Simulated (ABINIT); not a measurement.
# Single-point calculation of Ge

Ge (2 atoms in the cell), computed with Kohn-Sham DFT of a periodic cell, PBE, JTH PAW PBE v2.0, no spin polarisation (ABINIT 10.8.3).

The structure derives from a Materials Project entry.

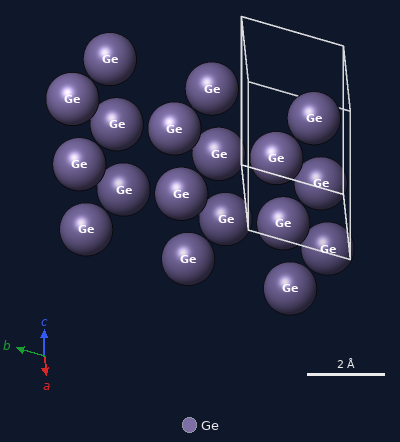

Figure 1. The structure as given in the input (spheres-only view of the cell of the calculation, repeated 3 × 3 × 1, seen at an oblique angle). An atom can appear more than once, as a periodic image.

Results in brief

| quantity | value |
| --- | --- |
| outcome | converged |
| space group (tolerance 0.01 Å) | P-1 (2) |
| electrons treated | 28 |
| free energy | −5201.0378 eV |
| Fermi energy | 9.483 eV |
| gap on the k-point mesh | none (metallic) |
| pressure | 3.92 GPa |
| largest force (length of the vector) | 0.036 eV/Å |
| hardware | 1 thread of Arm Neoverse V1, 24 GiB of memory available, shared host |
| wall time | 3.2 min |
| peak memory | 0.3 GiB |

Input file
```
# Pseudopotentials
pp_dirpath "./"
pseudos "Ge.GGA_PBE-JTH.xml"

# Structure
acell 3*1.0 Angstrom
rprim
     1.4880529250    -2.5946896100     0.0000000000
     1.4880529250     2.5946896100     0.0000000000
     0.0000000000     0.0000000000     4.7275957900
ntypat 1
znucl 32
natom 2
typat 1 1
xred
     0.3271040000     0.6793620000     0.2532250000
     0.6791040000     0.3358940000     0.7452560000
chkprim 0
chksymtnons 0
tolsym 1.0e-6

# Plane-wave basis
ecut 22.0
pawecutdg 44.0
pawxcdev 0

# k points
kptopt 1
ngkpt 10 10 6
nshiftk 1
shiftk 0.0 0.0 0.0

# Exchange and correlation
ixc 11

# Bands and occupations
nband 18
occopt 3
tsmear 0.00183747

# SCF cycle
nstep 100
tolvrs 1.0e-9

# Output
iomode 3
prtwf 0
prtden 0
prteig 0
prtebands 0
enunit 2
```

Launched with:
```bash
abinit run.abi > log 2>&1
```

Output
```
.Version 10.8.3 of ABINIT
 Symmetries : space group P-1 (#  2); Bravais aP (primitive triclinic)
================================================================================
 Values of the parameters that define the memory need of the present run
     intxc =       0    ionmov =       0      iscf =      17    lmnmax =      18
     lnmax =       6     mgfft =      40  mpssoang =       3    mqgrid =    3001
     natom =       2  nloc_mem =       2    nspden =       1   nspinor =       1
    nsppol =       1      nsym =       2    n1xccc =       1    ntypat =       1
    occopt =       3   xclevel =       2
       mpw =        1232          nfft =       23040          nkpt =         304
 PAW method is used; the additional fine FFT grid is defined by:
   mgfftf=        54    nfftf =     69984
================================================================================
================================================================================

--------------------------------------------------------------------------------
------------- Echo of variables that govern the present computation ------------
--------------------------------------------------------------------------------
 -outvars: echo values of preprocessed input variables --------
            acell      1.8897261259E+00  1.8897261259E+00  1.8897261259E+00 Bohr
              amu      7.26100000E+01
          chkprim           0
      chksymtnons           0
             ecut      2.20000000E+01 Hartree
           enunit           2
                       outvar_i_n : Printing only first  50 k-points.
              ixc          11
                       outvar_i_n : Printing only first  50 k-points.
         kptrlatt       10    0    0      0   10    0      0    0    6
          kptrlen      5.36031677E+01
            natom           2
            nband          18
            ngfft          24      24      40
          ngfftdg          36      36      54
             nkpt         304
            nstep         100
             nsym           2
           ntypat           1
                       prtocc : prtvol=0, do not print more k-points.
           occopt           3
        pawecutdg      4.40000000E+01 Hartree
         pawxcdev           0
           prtden           0
        prtebands           0
           prteig           0
            prtwf           0
            rprim      1.4880529250E+00 -2.5946896100E+00  0.0000000000E+00
                       1.4880529250E+00  2.5946896100E+00  0.0000000000E+00
                       0.0000000000E+00  0.0000000000E+00  4.7275957900E+00
          spgroup           2
           tolsym      1.00000000E-06
           tolvrs      1.00000000E-09
           tsmear      1.83747000E-03 Hartree
            typat      1  1
           useylm           1
                       outvars : Printing only first  50 k-points.
           xangst      1.4976746752E+00  9.1400017264E-01  1.1971454439E+00
                       1.5103707428E+00 -8.9052342105E-01  3.5232691281E+00
            xcart      2.8301949619E+00  1.7272100053E+00  2.2622770219E+00
                       2.8541870524E+00 -1.6828453745E+00  6.6580137199E+00
             xred      3.2710400000E-01  6.7936200000E-01  2.5322500000E-01
                       6.7910400000E-01  3.3589400000E-01  7.4525600000E-01
            znucl       32.00000

================================================================================

 chkinp: Checking input parameters for consistency.

================================================================================
== DATASET  1 ==================================================================

--- !DatasetInfo
iteration_state: {dtset: 1, }
dimensions: {natom: 2, nkpt: 304, mband: 18, nsppol: 1, nspinor: 1, nspden: 1, mpw: 1232, }
cutoff_energies: {ecut:  22.0, pawecutdg:  44.0, }
electrons: {nelect:   2.80000000E+01, charge:   0.00000000E+00, occopt:   3.00000000E+00, tsmear:   1.83747000E-03, }
meta: {optdriver: 0, ionmov: 0, optcell: 0, iscf: 17, paral_kgb: 0, }
...

 Exchange-correlation functional for the present dataset will be:
  GGA: Perdew-Burke-Ernzerhof functional - ixc=11
  J.P.Perdew, K.Burke, M.Ernzerhof, PRL 77, 3865 (1996)

 Real(R)+Recip(G) space primitive vectors, cartesian coordinates (Bohr,Bohr^-1):
 R(1)=  2.8120125 -4.9032527  0.0000000  G(1)=  0.1778086 -0.1019731  0.0000000
 R(2)=  2.8120125  4.9032527  0.0000000  G(2)=  0.1778086  0.1019731  0.0000000
 R(3)=  0.0000000  0.0000000  8.9338613  G(3)=  0.0000000  0.0000000  0.1119337
 Unit cell volume ucvol=  2.4636030E+02 bohr^3
 Angles (23,13,12)=  9.00000000E+01  9.00000000E+01  1.20331510E+02 degrees

 Coarse grid specifications (used for wave-functions):

 getcut: wavevector=  0.0000  0.0000  0.0000  ngfft=  24  24  40
         ecut(hartree)=     22.000   => boxcut(ratio)=   2.01100

 Fine grid specifications (used for densities):

 getcut: wavevector=  0.0000  0.0000  0.0000  ngfft=  36  36  54
         ecut(hartree)=     44.000   => boxcut(ratio)=   2.02425

--- Pseudopotential description ------------------------------------------------
- pspini: atom type   1  psp file is ./Ge.GGA_PBE-JTH.xml
 Pseudopotential format is: paw10
 basis_size (lnmax)=  6 (lmn_size= 18), orbitals=   0   0   1   1   2   2
 Spheres core radius: rc_sph= 2.30476891
 Shapefunction is SIN type: shapef(r)=[sin(pi*r/rshp)/(pi*r/rshp)]**2
 Radius for shape functions =  1.99988291
 Compensation charge density is not taken into account in XC energy/potential

   1.13473484E+03                                ecore*ucvol(ha*bohr**3)
--------------------------------------------------------------------------------

================================================================================

--- !BeginCycle
iteration_state: {dtset: 1, }
solver: {iscf: 17, nstep: 100, nline: 4, wfoptalg: 10, }
tolerances: {tolvrs: 1.00E-09, }
...

     iter   Etot(hartree)      deltaE(h)  residm     nres2
 ETOT  1  -190.12767272894    -1.901E+02 6.992E+00 1.972E+00
 ETOT  2  -191.13520185369    -1.008E+00 6.665E-01 1.586E-01
 ETOT  3  -191.13479023574     4.116E-04 3.755E-01 5.284E-02
 ETOT  4  -191.13468556030     1.047E-04 2.193E-02 1.529E-02
 ETOT  5  -191.13461733604     6.822E-05 1.208E-02 8.917E-04
 ETOT  6  -191.13461442325     2.913E-06 1.009E-02 1.506E-05
 ETOT  7  -191.13461476679    -3.435E-07 5.431E-03 7.684E-06
 ETOT  8  -191.13461472874     3.805E-08 2.759E-03 1.522E-06
 ETOT  9  -191.13461471874     9.997E-09 1.604E-03 7.339E-08
 ETOT 10  -191.13461471898    -2.396E-10 1.043E-03 5.838E-09
 ETOT 11  -191.13461471892     5.849E-11 1.495E-03 5.177E-10

 At SCF step   11       nres2   =  5.18E-10 < tolvrs=  1.00E-09 =>converged.

 Cartesian components of stress tensor (hartree/bohr^3)
  sigma(1 1)= -1.06920098E-04  sigma(3 2)= -1.40693853E-06
  sigma(2 2)= -9.79982058E-05  sigma(3 1)=  8.45481661E-07
  sigma(3 3)= -1.94853151E-04  sigma(2 1)= -7.08332657E-07

--- !ResultsGS
iteration_state: {dtset: 1, }
comment   : Summary of ground state results
lattice_vectors:
- [  2.8120125,  -4.9032527,   0.0000000, ]
- [  2.8120125,   4.9032527,   0.0000000, ]
- [  0.0000000,   0.0000000,   8.9338613, ]
lattice_lengths: [   5.65237,    5.65237,    8.93386, ]
lattice_angles: [ 90.000,  90.000, 120.332, ] # degrees, (23, 13, 12)
lattice_volume:   2.4636030E+02
convergence: {deltae:  5.849E-11, res2:  5.177E-10, residm:  1.495E-03, diffor: null, }
etotal    :  -1.91134615E+02
entropy   :   0.00000000E+00
fermie    :   3.48505051E-01
cartesian_stress_tensor: # hartree/bohr^3
- [ -1.06920098E-04,  -7.08332657E-07,   8.45481661E-07, ]
- [ -7.08332657E-07,  -9.79982058E-05,  -1.40693853E-06, ]
- [  8.45481661E-07,  -1.40693853E-06,  -1.94853151E-04, ]
pressure_GPa:   3.9206E+00
xred      :
- [  3.2710E-01,   6.7936E-01,   2.5322E-01, Ge]
- [  6.7910E-01,   3.3589E-01,   7.4526E-01, Ge]
cartesian_forces: # hartree/bohr
- [ -2.19667486E-05,  -2.46847582E-04,  -6.59103332E-04, ]
- [  2.19667486E-05,   2.46847582E-04,   6.59103332E-04, ]
force_length_stats: {min:   7.04154436E-04, max:   7.04154436E-04, mean:   7.04154436E-04, }
...

 Integrated electronic density in atomic spheres:
 ------------------------------------------------
 Atom  Sphere_radius  Integrated_density
    1        2.30477         12.18592243
    2        2.30477         12.18727485

================================================================================

 ----iterations are completed or convergence reached----

 Mean square residual over all n,k,spin=   76.128E-08; max=  14.952E-04
 reduced coordinates (array xred) for    2 atoms
       0.327104000000      0.679362000000      0.253225000000
       0.679104000000      0.335894000000      0.745256000000
 rms dE/dt=  3.5407E-03; max dE/dt=  5.8883E-03; dE/dt below (all hartree)
    1      -0.001148585311      0.001272126854      0.005888337739
    2       0.001148585311     -0.001272126854     -0.005888337739

 cartesian coordinates (angstrom) at end:
    1      1.49767467521305     0.91400017263938     1.19714544392275
    2      1.51037074276915    -0.89052342104810     3.52326912807224

 cartesian forces (hartree/bohr) at end:
    1     -0.00002196674863    -0.00024684758163    -0.00065910333246
    2      0.00002196674863     0.00024684758163     0.00065910333246
 frms,max,avg= 4.0654375E-04 6.5910333E-04   0.000E+00  0.000E+00  0.000E+00 h/b

 cartesian forces (eV/Angstrom) at end:
    1     -0.00112957563126    -0.01269341300775    -0.03389245605840
    2      0.00112957563126     0.01269341300775     0.03389245605840
 frms,max,avg= 2.0905320E-02 3.3892456E-02   0.000E+00  0.000E+00  0.000E+00 e/A
 length scales=  1.889726125908  1.889726125908  1.889726125908 bohr
              =  1.000000000000  1.000000000000  1.000000000000 angstroms
 Fermi (or HOMO) energy (hartree) =   0.34851   Average Vxc (hartree)=  -0.39149
 Eigenvalues (hartree) for nkpt= 304  k points:
 kpt#   1, nband= 18, wtk=  0.00167, kpt=  0.0000  0.0000  0.0000 (reduced coord)
  -0.55699   -0.55655   -0.55646   -0.55643   -0.55620   -0.55616   -0.55589   -0.55540
  -0.55320   -0.55271   -0.14266    0.07453    0.14552    0.59062    0.59755    0.65976
   0.68046    0.72093
      occupation numbers for kpt#   1
   2.00000    2.00000    2.00000    2.00000    2.00000    2.00000    2.00000    2.00000
   2.00000    2.00000    2.00000    2.00000    2.00000    0.00000    0.00000    0.00000
   0.00000    0.00000
 prteigrs : prtvol=0 or 1, do not print more k-points.

 Fermi (or HOMO) energy (eV) =   9.48331   Average Vxc (eV)= -10.65305
 Eigenvalues (   eV  ) for nkpt= 304  k points:
 kpt#   1, nband= 18, wtk=  0.00167, kpt=  0.0000  0.0000  0.0000 (reduced coord)
 -15.15655  -15.14458  -15.14208  -15.14122  -15.13495  -15.13393  -15.12660  -15.11334
 -15.05342  -15.03991   -3.88207    2.02804    3.95979   16.07163   16.26008   17.95304
  18.51615   19.61747
 prteigrs : prtvol=0 or 1, do not print more k-points.

--- !EnergyTerms
iteration_state     : {dtset: 1, }
comment             : Components of total free energy in Hartree
kinetic             :  1.29647207288173E+01
hartree             :  3.32273426603898E+01
xc                  : -4.61837458991743E+00
Ewald energy        : -1.13724081112946E+02
psp_core            :  4.60599715098550E+00
local_psp           : -1.19124812088166E+02
PAW spherical_terms : -4.46515565526523E+00
internal            : -1.91134362906102E+02
'-kT*entropy'       : -2.67024057214466E-04
total_energy        : -1.91134629930159E+02
total_energy_eV     : -5.20103824001221E+03
...

--- !EnergyTermsDC
iteration_state     : {dtset: 1, }
comment             : '"Double-counting" decomposition of free energy'
band_energy         : -9.89212190750361E+00
Ewald energy        : -1.13724081112946E+02
psp_core            :  4.60599715098550E+00
xc_dc               : -3.20253636537078E+01
PAW spherical_terms : -4.00987781716945E+01
internal            : -1.91134347694866E+02
'-kT*entropy'       : -2.67024057214466E-04
total_energy_dc     : -1.91134614718923E+02
total_energy_dc_eV  : -5.20103782609339E+03
...

--- !EnergyTermsWithPAWCore
iteration_state     : {dtset: 1, }
comment             : 'Components of total free energy, including PAW core contributions'
Total energy        : -4.19797111811227E+03
Total energy DC     : -4.19797110290104E+03
Total energy (eV)   : -1.14232613544426E+05
Total energy DC (eV): -1.14232613130507E+05
...

 Cartesian components of stress tensor (hartree/bohr^3)
  sigma(1 1)= -1.06920098E-04  sigma(3 2)= -1.40693853E-06
  sigma(2 2)= -9.79982058E-05  sigma(3 1)=  8.45481661E-07
  sigma(3 3)= -1.94853151E-04  sigma(2 1)= -7.08332657E-07

-Cartesian components of stress tensor (GPa)         [Pressure=  3.9206E+00 GPa]
- sigma(1 1)= -3.14569789E+00  sigma(3 2)= -4.13935607E-02
- sigma(2 2)= -2.88320676E+00  sigma(3 1)=  2.48749293E-02
- sigma(3 3)= -5.73277762E+00  sigma(2 1)= -2.08398663E-02

== END DATASET(S) ==============================================================
================================================================================

 -outvars: echo values of variables after computation  --------
            acell      1.8897261259E+00  1.8897261259E+00  1.8897261259E+00 Bohr
           etotal     -1.9113461472E+02
            fcart     -2.1966748634E-05 -2.4684758163E-04 -6.5910333246E-04
                       2.1966748634E-05  2.4684758163E-04  6.5910333246E-04
            rprim      1.4880529250E+00 -2.5946896100E+00  0.0000000000E+00
                       1.4880529250E+00  2.5946896100E+00  0.0000000000E+00
                       0.0000000000E+00  0.0000000000E+00  4.7275957900E+00
           strten     -1.0692009815E-04 -9.7998205821E-05 -1.9485315080E-04
                      -1.4069385298E-06  8.4548166096E-07 -7.0833265709E-07
           xangst      1.4976746752E+00  9.1400017264E-01  1.1971454439E+00
                       1.5103707428E+00 -8.9052342105E-01  3.5232691281E+00
             xred      3.2710400000E-01  6.7936200000E-01  2.5322500000E-01
                       6.7910400000E-01  3.3589400000E-01  7.4525600000E-01
 Calculation completed.
```
